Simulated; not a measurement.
Single-point calculation, with input and output: WS₂

- system: WS₂ (C2/c, 6 atoms in the cell)
- method: DFT PBEsol, scalar-relativistic, plane waves, PAW, no spin polarisation

The structure derives from an entry of the Crystallography Open Database. It belongs to a series of runs on one base structure; here: mode 9 (295.6 1/cm) frozen in, largest displacement -0.060 A. Figures and captions count atoms from 1; the log counts them from 0 in places.

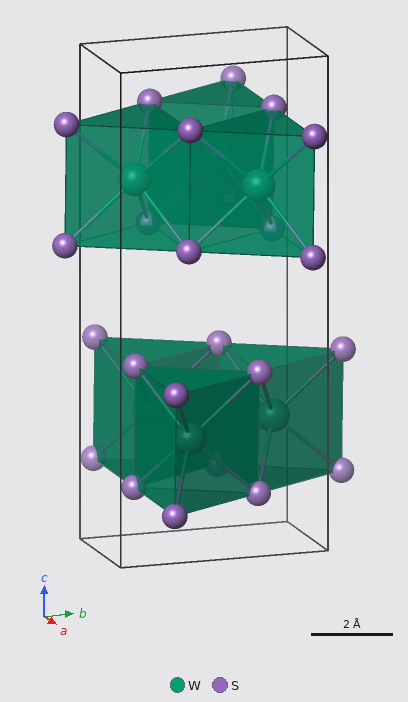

*The structure (polyhedral view of the cell 2 times as large as that of the calculation, set on its symmetry axes, seen slightly off an axis; polyhedra are completed across the faces of the cell).*

**Input**
```yaml
crystal:
  lattice:
    - [3.1461313781, 0.0, 0.0]
    - [-1.5730656891, 2.7246296971, 0.0]
    - [0.0, 0.0, 12.6917314098]
  atoms:
    - { symbol: W, position: [0.3333333333, 0.6666666667, 0.25] }
    - { symbol: W, position: [0.6666666667, 0.3333333333, 0.75] }
    - { symbol: S, position: [0.3142622925, 0.6666666667, 0.626489117] }
    - { symbol: S, position: [0.6475956258, 0.3333333333, 0.126489117] }
    - { symbol: S, position: [0.3524043742, 0.6666666667, 0.873510883] }
    - { symbol: S, position: [0.6857377075, 0.3333333333, 0.373510883] }
basis:
  ecutwfc: 420
kpoints:
  mp_grid: { grid: [12, 12, 2] }
hamiltonian:
  xc: pbesol
scf:
  occupations: { method: gaussian, width: 0.05 }
output:
  forces: true
  stress: true
  eigenvalues: true
```

Launched with:
```bash
dft run input.yaml --threads 2 --pin off --max-ram 5120MiB --backend cpu --events-out ev --progress --plain --runs-dir out
```

**Output**
```
Engine: dft, x86_64-unknown-linux-gnu
Pseudopotentials: kind: paw
Pseudopotential: W, paw, valence charge 14, recommended cutoff 420 eV (normal), W.paw
Pseudopotential: S, paw, valence charge 6, recommended cutoff 420 eV (normal), S.paw
Functional definition: PBEsol
  exchange = pbesol_x
  correlation = pbesol_c
Crystal: 6 atoms, lattice volume = 108.794 Å³
Basis set: ecut = 420 eV, 2107 PW (Γ), exchange–correlation on 48×48×180 points (8 copies of the dense FFT grid, shifted against one another)
Bands: 32, of which v1, the nominal top of the filled ones, is band 26 counted from 1 (25 counted from 0)
Symmetry: 4 space group operations
Space group: C2/c (ITA 15), of the structure as read, at distance tolerance 4.8e-5 Å
k-points: 86 of 288
Non-local potential: W, projectors of the file, l = 0: 3, l = 1: 2, l = 2: 2, l = 3: 1
Non-local potential: S, projectors of the file, l = 0: 2, l = 1: 2, l = 2: 2
PAW form: soft (Blöchl's): semilocal exchange-correlation on the pseudo side does not see the compensation charge
PAW frozen core: W, regenerated for the run's functional, and the local potential with it (the file was generated under x = pbe(κ = 0.804, μ = 0.2195149727645171), c = pbe(β = 0.06672455060314922))
PAW frozen core: S, regenerated for the run's functional, and the local potential with it (the file was generated under x = pbe(κ = 0.804, μ = 0.2195149727645171), c = pbe(β = 0.06672455060314922))
PAW one-centre angular grid: W, 590 points (default); XC on 64 Gauss nodes
PAW one-centre angular grid: S, 110 points (default); XC on 64 Gauss nodes
Initial density: superposition of atomic densities (neutral atoms: chi_scale 0, normalization atom), corrected by the library's trained network
Initial wavefunctions: pseudopotential atomic-orbital guess
Functional: x = pbesol(κ = 0.804, μ = 0.12345679012345678), c = pbesol(β = 0.046)
SCF iter   1: F=—  HF=-24058.102566 eV  |F-HF|=—  |Δ(HF+E_count)|=         —  Δρ=8.64e-3  dr2=1.49e-1  ethr=1.77e-3  ⟨swp⟩=6.2  Hψ=12833  notcnv=0
preconditioner: auto → Resta (q_TF=auto, 2.412 Å⁻¹)  ε∞=7.5  [insulator: Δε(μ)=1.084 eV  Ē_g=8.405 eV  σ=0.050 eV  W_gap=1.00  n_scr=26 (ndim 8)  ℏωp=21.4 eV  f_vac=0.028  D(μ)=0.00/eV (n_scr^D=0)  ε∞_Penn≈7.5]
SCF iter   2: F=—  HF=-24058.083666 eV  |F-HF|=—  |Δ(HF+E_count)|=   1.89e-2  Δρ=3.18e-3  dr2=5.48e-3  ethr=2.86e-4  ⟨swp⟩=2.4  Hψ=4191  notcnv=0  defer=139
SCF iter   3: F=—  HF=-24058.084999 eV  |F-HF|=—  |Δ(HF+E_count)|=   1.33e-3  Δρ=1.78e-3  dr2=1.68e-3  ethr=1.05e-5  ⟨swp⟩=2.3  Hψ=3710  notcnv=0  defer=139
SCF iter   4: F=—  HF=-24058.085639 eV  |F-HF|=—  |Δ(HF+E_count)|=   6.40e-4  Δρ=7.65e-4  dr2=3.10e-4  ethr=3.24e-6  ⟨swp⟩=2.2  Hψ=4177  notcnv=0  defer=139
SCF iter   5: F=—  HF=-24058.085798 eV  |F-HF|=—  |Δ(HF+E_count)|=   1.59e-4  Δρ=1.69e-4  dr2=1.82e-5  ethr=5.96e-7  ⟨swp⟩=2.6  Hψ=4300  notcnv=0  defer=139
SCF iter   6: F=—  HF=-24058.085776 eV  |F-HF|=—  |Δ(HF+E_count)|=   2.21e-5  Δρ=1.98e-5  dr2=3.98e-7  ethr=3.51e-8  ⟨swp⟩=2.0  Hψ=3899  notcnv=0  defer=139
SCF iter   7: F=-24058.085776 eV  HF=-24058.085776 eV  |F-HF|=3.61e-9  |Δ(HF+E_count)|=   2.84e-7  Δρ=2.57e-6  dr2=8.10e-9  ethr=1.92e-10  ⟨swp⟩=10.2  Hψ=14020  notcnv=0
SCF 1 converged in 7 iterations: F = -24058.085776 eV  dr2 = 8.10e-9
  greatest PAW one-centre occupation: 1.000 electrons in one spin orbital (limit 2), on the W atom at site 1 (counted from 0), in its partial waves of l = 0
```

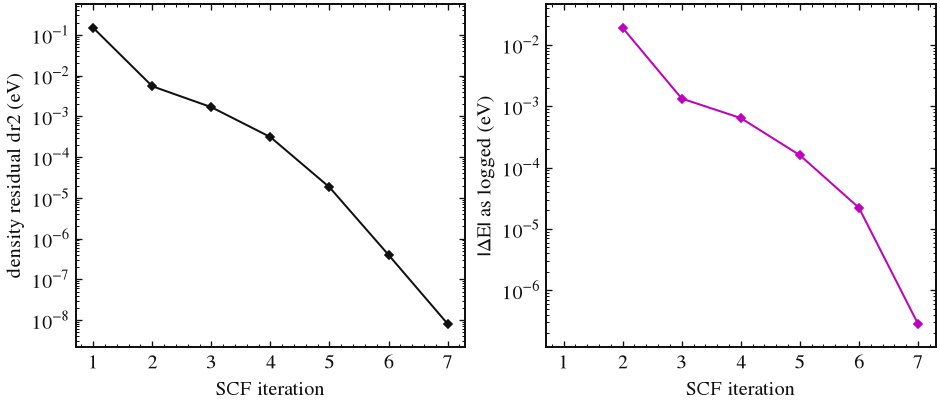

*Convergence of the self-consistent field: density residual dr2 and size of the energy change against the SCF iteration.*

The residual falls at every step.

```
SCF converged after 7 iterations
Free energy (F): -24058.085776 eV
Harris-Foulkes:  -24058.085776 eV  (|F-HF|=3.61e-9)
Internal energy: -24058.085776 eV  (E = F + TS)
E sigma→0 (E₀):  -24058.085776 eV
Fermi energy:    11.683466 eV
--- Per-component energies (eV) ---
  E_band       = -397.160548
  E_kinetic    = 1334.149315
  E_local      = -3771.380873  (includes V_loc(G=0)·N_el)
  E_nonlocal   = 120.708942
  E_hartree    = 1512.229674
  E_xc         = -917.596081
  E_vxc        = -830.228254  (∫ρ·V_xc dr)
  E_paw        = -19209.084427  (= ΣΔE_a)
  E_vpaw       = -274.868346  (= ΣTr[D̂ρ^β])
  E_aug_tail   = -0.000128  (compensation charges beyond the density's cutoff)
  E_ewald      = -3127.803578
  E_core_change = 0.691382  (= ΣΔE_core)
  E_smearing   = -0.000000  (= −TS)
  E_closure    = 0.000000  (closes the sum)
  Σ components = -24058.085776   (vs F -24058.085776, Δ=0.00e0)
--- Forces (eV/Å), atoms counted from 1 ---
  atom   1  W     -0.00000000     0.06051828     0.00000000
  atom   2  W      0.00000000    -0.06051828    -0.00000000
  atom   3  S      0.61713354     0.03065106    -0.04693847
  atom   4  S      0.61713354    -0.03065106    -0.04693847
  atom   5  S     -0.61713354     0.03065106     0.04693847
  atom   6  S     -0.61713354    -0.03065106     0.04693847
  max |Σ_I F_I| component: 1.11e-16 eV/Å
--- Stress (GPa, compression-positive) ---
        0.150402       0.000000      -5.561979
        0.000000       0.133163      -0.000000
       -5.561979      -0.000000       0.455776
  P = ⅓ Tr σ = 0.2464 GPa (2.464 kbar)
--- Band table (eV; the first three rows and the last of 86) ---
  k-point 0: bands = ["-63.2393", "-63.2393", "-27.5556", "-27.5555", "-27.3581", "-27.3581", "-27.3571", "-27.3571", "-4.3815", "-4.2237", "-2.7664", "-2.4557", "3.6691", "4.4904", "7.4323", "7.7382", "7.7387", "7.7472", "7.8239", "8.9922", "9.0130", "9.0381", "9.0452", "9.5067", "10.0221", "11.1411", "13.4912", "13.5017", "13.5038", "13.5168", "13.7645", "13.7664"]
  k-point 1: bands = ["-63.2393", "-63.2393", "-27.5556", "-27.5556", "-27.3581", "-27.3581", "-27.3571", "-27.3571", "-4.3086", "-4.3086", "-2.6072", "-2.6072", "4.0339", "4.0339", "7.7110", "7.7110", "7.7432", "7.7432", "8.3478", "8.3478", "9.0232", "9.0232", "9.0312", "9.0312", "10.8133", "10.8133", "13.4901", "13.4901", "13.5162", "13.5162", "13.7937", "13.7937"]
  k-point 2: bands = ["-63.2379", "-63.2379", "-27.5508", "-27.5508", "-27.3833", "-27.3833", "-27.3641", "-27.3641", "-4.2606", "-4.1027", "-2.7170", "-2.4158", "3.8127", "4.6337", "7.2801", "7.4280", "7.4428", "7.8431", "7.9085", "8.4979", "8.8042", "8.8498", "9.0596", "9.7639", "10.0310", "10.9529", "13.3686", "13.3818", "13.4078", "13.5508", "13.6970", "13.8026"]
  k-point 85: bands = ["-63.2192", "-63.2192", "-27.6682", "-27.6682", "-27.5194", "-27.5194", "-27.4839", "-27.4839", "-2.0799", "-2.0770", "-1.7775", "-1.7773", "4.7386", "4.7588", "5.1884", "5.2083", "6.2688", "6.3835", "6.9801", "7.0095", "7.2190", "7.3388", "8.5840", "8.6989", "9.9825", "10.0211", "12.9370", "13.0890", "13.8806", "13.9093", "14.1939", "14.2790"]
```

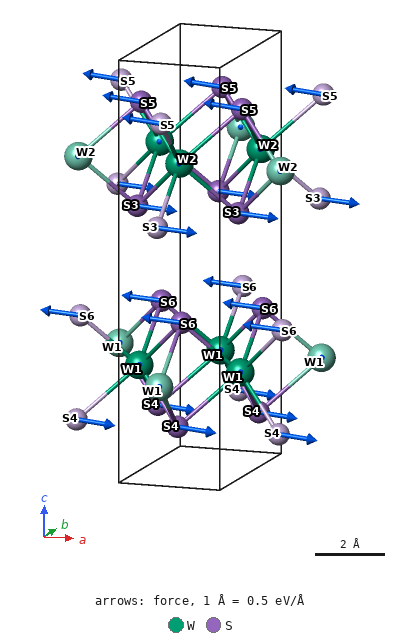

*Forces on the atoms as blue arrows (ball-and-stick view of the cell 2 times as large as that of the calculation, set on its symmetry axes, seen slightly off an axis; neighbours outside the cell are drawn fainter; atoms are numbered from 1 in the order of the input).*

The largest act on all 4 S atoms (0.62 eV/Å). The geometry is not a stationary point of this energy.

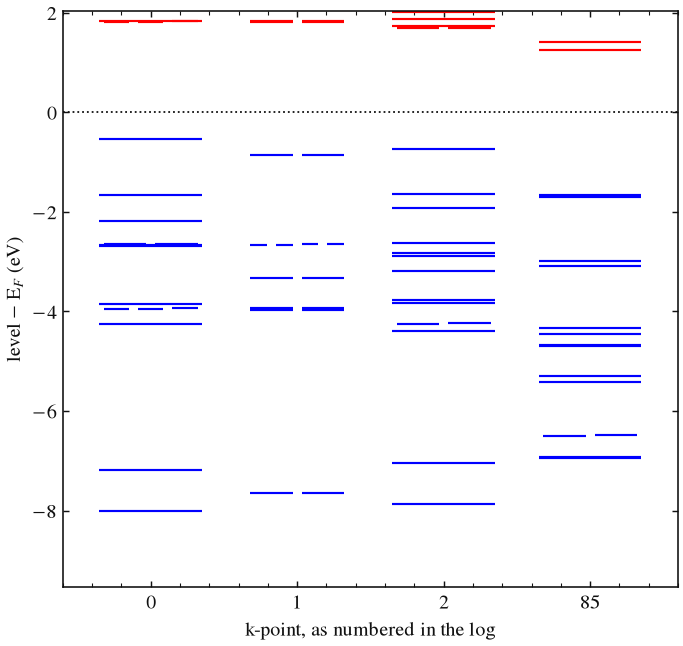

*Kohn–Sham levels near the Fermi level (dotted) at the few k-points that the log prints; levels within 0.02 eV of each other stand side by side.*

Among these points the highest filled and lowest empty levels are 1.80 eV apart; the gap on the full mesh, 1.09 eV, has an edge at a point that isn't printed.

**Key numbers**

| quantity | value |
| --- | --- |
| outcome | converged |
| space group (tolerance 0.01 Å) | C2/c (15) |
| electrons treated | 52 |
| free energy | −24058.0858 eV |
| Fermi energy | 11.683 eV |
| gap on the k-point mesh | 1.09 eV |
| pressure | 0.25 GPa |
| largest force (length of the vector) | 0.620 eV/Å |
| hardware | 2 threads of Intel Xeon (Sapphire Rapids), 32 GiB of memory available, shared host |
| wall time | 5.1 s (CPU time 9.9 s) |
| peak memory | 0.55 GiB |

**Notes**

Spin–orbit coupling is left out, which matters for W.
